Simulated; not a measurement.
## Single-point calculation, with input and output: LaZr15S48 (charge −1) (part 3 of 3)

The same run, continued: LaZr15S48 (defect cell, 64 atoms in the cell, total charge −1); DFT PBE, scalar-relativistic, plane waves, PAW, spin-polarised; cutoff 420 eV, 1×1×1 k-mesh, Gaussian smearing of 0.05 eV, collinear spins. The structure derives from a Materials Project entry.

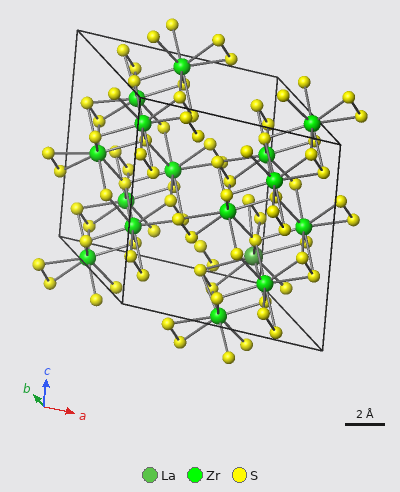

The structure as given in the input (ball-and-stick view of the cell of the calculation, seen slightly off an axis; bonded neighbours outside the cell are drawn too).

What the program printed, continued
```
  k-point 0 ↓: bands = ["-41.6427", "-41.6348", "-41.6313", "-41.6234", "-41.6226", "-41.6219", "-41.6206", "-41.6127", "-41.5885", "-41.5763", ... 95 levels left out ..., "-3.2541", "-3.0321", "-2.9016", "-2.8960", "-2.8435", "-2.5667", "-2.4469", "1.4643", "1.8043", "1.9158", "2.1347", "2.1664", "2.2025", "2.2393", "2.2490", "2.2602", "2.3319", "2.3554", "2.3701", "2.4417", "2.4900", "2.5390", "2.5871", "2.6638", "2.6834", "2.7807", "2.8058", "2.8447", "2.8923",
      "2.9341", "2.9596", "2.9856", "3.0119", "3.0702", "3.1345", "3.1544", "3.2091", "3.2160", "3.2355", "3.2540", "3.2908", "3.3387", "3.3549", "3.3864", "3.3984", "3.4165", "3.4267", "3.4781", "3.5014", "3.5695", "3.5854", "3.5983", "3.6337", "3.6763", "3.7134", "3.7665", "3.8219", "3.8995", "3.9344", "4.0489", "4.1255", "4.1853", "4.2812", "4.3073", "4.3133", "4.3335", "4.3461", "4.4750", "4.4997",
      "4.5303", "4.5501", "4.5548", "4.5760", "4.6127", "4.6289", "4.6493", "4.6565", "4.6920", "4.7134", "4.7613", "4.7928", "4.8192", "4.8597", "5.1714", "5.1737", "5.1780", "5.2092", "5.2130", "5.3242", "5.3713", "5.4176", "5.4668", "5.4753", "5.4884", "5.5337", "5.5648", "5.5743", "5.5954", "5.7165", "5.7289", "5.7904", "5.8049", "5.8354", "5.8654", "5.9174", "5.9533", "6.0061", "6.0523", "6.0928",
      "6.1056", "6.1142", "6.1559", "6.1642", "6.2425", "6.2761", "6.3022", "6.3107", "6.3498", "6.3542", "6.4182", "6.4907", "6.5031", "6.5119", "6.5258", "6.5329", "6.5511", "6.5632", "6.6354", "6.6453", "6.7849", "6.7935", "6.9606", "6.9960", "7.1735", "7.5082", "8.3034", "8.5143", "8.6417", "8.6691", "8.8183", "8.9087", "9.0353", "9.1532", "9.4807", "9.4971", "9.5414", "9.5785", "9.5973", "9.6514",
      "9.7484", "9.9141", "9.9320", "9.9628", "9.9845", "9.9861", "9.9997", "10.0213", "10.0874", "10.1325", "10.1455", "10.1708", "10.2071", "10.2991", "10.3051", "10.3817", "10.4297", "10.4367", "10.4509", "10.4614", "10.4651", "10.4777", "10.5021", "10.5520", "10.6087", "10.6851", "10.6947", "10.7329", "10.7520", "10.7927", "10.8078", "10.8203", "10.8352", "10.8591", "10.8736", "10.8982", "10.9235", "10.9555", "10.9628", "10.9740",
      "11.0212", "11.0520", "11.0722", "11.0988", "11.1100", "11.1319", "11.1470", "11.1808", "11.2298", "11.2471", "11.2554"]
--- Löwdin populations: 64 sites ---
  site symbol       q [e]    m [muB]
     0     La     10.6389    -0.0000
     1     Zr     11.2959    -0.0000
     2     Zr     11.3210    -0.0000
     3     Zr     11.3000    -0.0000
     4     Zr     11.3570    -0.0000
     5     Zr     11.2957    -0.0000
     6     Zr     11.3207    -0.0000
     7     Zr     11.2999    -0.0000
     8     Zr     11.2877    -0.0000
     9     Zr     11.2883    -0.0000
    10     Zr     11.2903    -0.0000
    11     Zr     11.2972     0.0000
    12     Zr     11.2976    -0.0000
    13     Zr     11.3044     0.0000
    14     Zr     11.2965     0.0000
    15     Zr     11.2966    -0.0000
    16      S      6.0718    -0.0000
    17      S      6.0755     0.0000
    18      S      6.0705    -0.0000
    19      S      6.0675    -0.0000
    20      S      6.0656     0.0000
    21      S      6.0702     0.0000
    22      S      6.0718    -0.0000
    23      S      6.0628     0.0000
    24      S      6.1126     0.0000
    25      S      6.0787     0.0000
    26      S      6.1156     0.0000
    27      S      6.0634    -0.0000
    28      S      6.0795     0.0000
    29      S      6.0640     0.0000
    30      S      6.0786     0.0000
    31      S      6.0789    -0.0000
    32      S      6.3619     0.0000
    33      S      6.3702     0.0000
    34      S      6.3613     0.0000
    35      S      6.3703     0.0000
    36      S      6.3716     0.0000
    37      S      6.3707    -0.0000
    38      S      6.3718    -0.0000
    39      S      6.3708    -0.0000
    40      S      6.3473    -0.0000
    41      S      6.3686     0.0000
    42      S      6.3670     0.0000
    43      S      6.3683    -0.0000
    44      S      6.3668     0.0000
    45      S      6.3704     0.0000
    46      S      6.3671     0.0000
    47      S      6.3483    -0.0000
    48      S      6.1171     0.0000
    49      S      6.0720     0.0000
    50      S      6.1169    -0.0000
    51      S      6.0877     0.0000
    52      S      6.0918     0.0000
    53      S      6.0875    -0.0000
    54      S      6.0890     0.0000
    55      S      6.0726     0.0000
    56      S      6.0803     0.0000
    57      S      6.0874     0.0000
    58      S      6.0857     0.0000
    59      S      6.0618    -0.0000
    60      S      6.0873     0.0000
    61      S      6.0784     0.0000
    62      S      6.0861     0.0000
    63      S      6.0675     0.0000
  spilling = 0.007008 (of n_electrons = 480.000000)
--- Bader charges: 64 sites ---
  site symbol  charge [e]  shift [e]    m [muB]
     0     La      1.7782     0.0000     0.0000
     1     Zr      2.0083     0.0012     0.0000
     2     Zr      1.9877     0.0012     0.0000
     3     Zr      2.0084     0.0013     0.0000
     4     Zr      1.9837     0.0014     0.0000
     5     Zr      2.0087     0.0013     0.0000
     6     Zr      1.9882     0.0013     0.0000
     7     Zr      2.0086     0.0013     0.0000
     8     Zr      2.0109     0.0012     0.0000
     9     Zr      2.0109     0.0012     0.0000
    10     Zr      2.0102     0.0012     0.0000
    11     Zr      2.0070     0.0013     0.0000
    12     Zr      2.0068     0.0013     0.0000
    13     Zr      2.0050     0.0013     0.0000
    14     Zr      2.0076     0.0013     0.0000
    15     Zr      2.0083     0.0013     0.0000
    16      S     -0.4749     0.0004     0.0000
    17      S     -0.4785     0.0004     0.0000
    18      S     -0.4783     0.0004     0.0000
    19      S     -0.4745     0.0004     0.0000
    20      S     -0.4741     0.0004     0.0000
    21      S     -0.4761     0.0004     0.0000
    22      S     -0.4799     0.0004     0.0000
    23      S     -0.4774     0.0004     0.0000
    24      S     -0.5153     0.0002     0.0000
    25      S     -0.4817     0.0004     0.0000
    26      S     -0.5119     0.0002     0.0000
    27      S     -0.4727     0.0004     0.0000
    28      S     -0.4670     0.0003     0.0000
    29      S     -0.4732     0.0004     0.0000
    30      S     -0.4684     0.0003     0.0000
    31      S     -0.4816     0.0004     0.0000
    32      S     -1.1000     0.0004     0.0000
    33      S     -1.0817     0.0005     0.0000
    34      S     -1.0989     0.0004     0.0000
    35      S     -1.0817     0.0005     0.0000
    36      S     -1.0972     0.0005     0.0000
    37      S     -1.0814     0.0005     0.0000
    38      S     -1.0975     0.0005     0.0000
    39      S     -1.0812     0.0005     0.0000
    40      S     -1.0979     0.0005     0.0000
    41      S     -1.0866     0.0005     0.0000
    42      S     -1.0847     0.0005     0.0000
    43      S     -1.0898     0.0005     0.0000
    44      S     -1.0893     0.0005     0.0000
    45      S     -1.0871     0.0005     0.0000
    46      S     -1.0845     0.0005     0.0000
    47      S     -1.1003     0.0005     0.0000
    48      S     -0.5149     0.0002     0.0000
    49      S     -0.4739     0.0003     0.0000
    50      S     -0.5165     0.0002     0.0000
    51      S     -0.4828     0.0004     0.0000
    52      S     -0.4710     0.0003     0.0000
    53      S     -0.4837     0.0004     0.0000
    54      S     -0.4699     0.0003     0.0000
    55      S     -0.4750     0.0004     0.0000
    56      S     -0.4834     0.0004     0.0000
    57      S     -0.4874     0.0004     0.0000
    58      S     -0.4799     0.0003     0.0000
    59      S     -0.4680     0.0004     0.0000
    60      S     -0.4821     0.0004     0.0000
    61      S     -0.4764     0.0004     0.0000
    62      S     -0.4798     0.0003     0.0000
    63      S     -0.4684     0.0004     0.0000
  estimated error of the sums over rays = 6.9e-4 e
```

Key numbers

| quantity | value |
| --- | --- |
| outcome | converged |
| electrons treated | 480 |
| free energy | −112377.1037 eV |
| Fermi energy | 7.906 eV |
| gap on the k-point mesh | 0.80 eV |
| net moment of the cell | 0.00 μB |
| integrated absolute moment | 0.00 μB |
| largest force (length of the vector) | 1.084 eV/Å |
| hardware | 8 threads of Arm Neoverse N1, 98 GiB of memory available, shared host |
| wall time | 2.8 min (CPU time 22 min) |
| peak memory | 2.6 GiB |

Remarks

The program warns: starting moments were lost or changed. The k-point mesh may be coarse for a cell of this size, so the results may not be converged.
